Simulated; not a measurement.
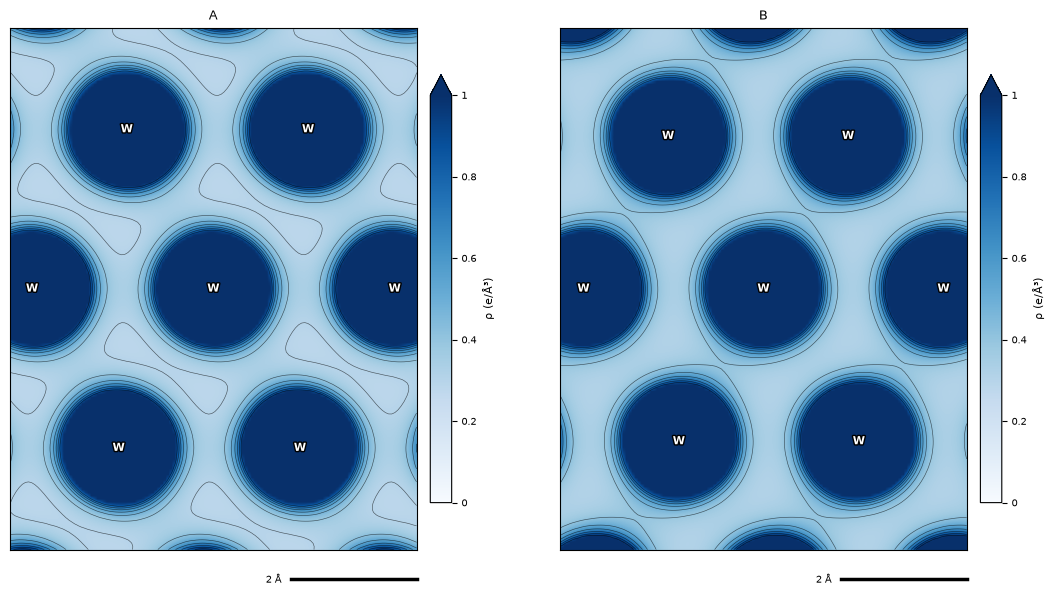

W. The valence charge density (pseudo) of two cells that differ in size and shape, on the (111) plane of each (indices in the axes of the calculation cell), at one length scale and on one colour scale; one has 16.2 and the other 17.5 Å³ an atom.

Space group I4/mmm.

Level of theory: DFT r2SCAN, scalar-relativistic, plane waves, PAW.

In a PAW calculation such maps are meaningful between the atoms, not at the nuclei.

Which is the denser cell? Describe the effect of the change.

Panel B is the smaller cell, by 7 % in volume. From the larger cell to the smaller, the shortest W–W contact goes from 2.89 to 2.78 Å, and the density at its midpoint from 0.34 to 0.4 e/Å³; the pressure goes from −20 to −0.1 GPa.

Timing: of two timed runs behind this (r2SCAN single point), the shorter took 8.6 s of wall time and the longer 8.8 s, on one thread of Intel Xeon 6975P-C (Granite Rapids). The hosts were shared, and the program was a development build.
